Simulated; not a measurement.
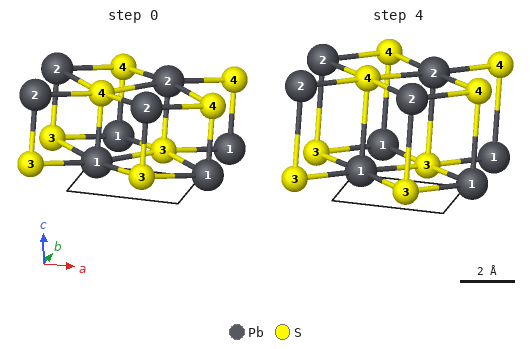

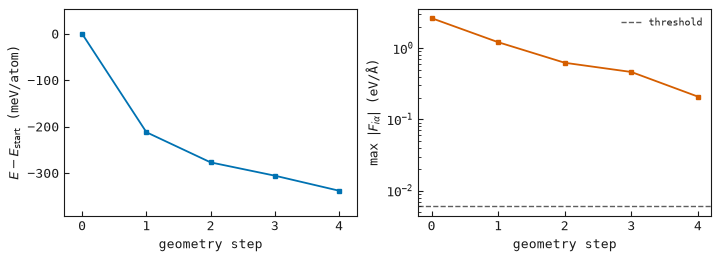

First and last geometry of a relaxation of crystalline PbS (set up in C2/m) (coarse preliminary run), with the history of the run. Style: ball-and-stick. Shown: the cell of the calculation, outlined in the plane, without the vacuum, slightly off an axis.

Case: as before, with the keys of group typo set back to the reference's.

All numbers below come from DFT PBE, scalar-relativistic, plane waves, PAW.

The input:
```yaml
crystal:
  lattice:
    - [2.9838607981, -2.98289387, 0.0]
    - [2.9838607981, 2.98289387, 0.0]
    - [-1.0986781904, 0.0, 11.1678408944]
  atoms:
    - { symbol: Pb, position: [0.22636538, 0.22636538, 0.37221101] }
    - { symbol: Pb, position: [0.77363462, 0.77363462, 0.62778899] }
    - { symbol: S, position: [0.72951205, 0.72951205, 0.38973238] }
    - { symbol: S, position: [0.27048795, 0.27048795, 0.61026762] }
basis:
  ecutwfc: 420
kpoints:
  mp_grid: { grid: [1, 1, 1] }
hamiltonian:
  xc: pbe
  dispersion: none
scf:
  occupations: { method: fixed }
  eigensolver: { real_solve: false }
  max_iter: 70
output:
  forces: true
  stress: true
  eigenvalues: true
relax:
  adjacent_minimum: "off"
  f_tol: 0.006
  max_steps: 5
```

Launched with:
```bash
dft run input.yaml --threads 1 --pin off --max-ram 1331MiB --backend cpu --events-out ev --progress --plain --runs-dir out
```

Did the run converge, and what did it change?

Answer. The relaxation stopped without meeting its thresholds, so the last structure isn't shown to be converged. It used up its limit of 5 steps. The largest moves relative to the structure's centre, 0.57 Å, are those of S3 and S4. S3 goes along the normal (−c). Largest moves by element: S 0.57 Å, Pb 0.33 Å. The cell stays as it was. Near-neighbour distances that change, for instance: Pb1–S4 2.659 → 3.566 Å, Pb1–S3 2.989 → 2.983 Å. Bond angles that change, for instance: Pb1–S3–Pb1 172.5° → 178.4°, S3–Pb1–S3 172.5° → 178.4°. The space group stays C2/m (No. 12). After 4 geometry steps the energy has fallen by 338 meV per atom. Largest force component: 2.6 eV/Å at the start, 0.21 eV/Å at the end.

Cost: the PBE relaxation behind this (4 atoms in its input) lasted 9 s of wall time on one thread (processor not recorded). The program was a development build.
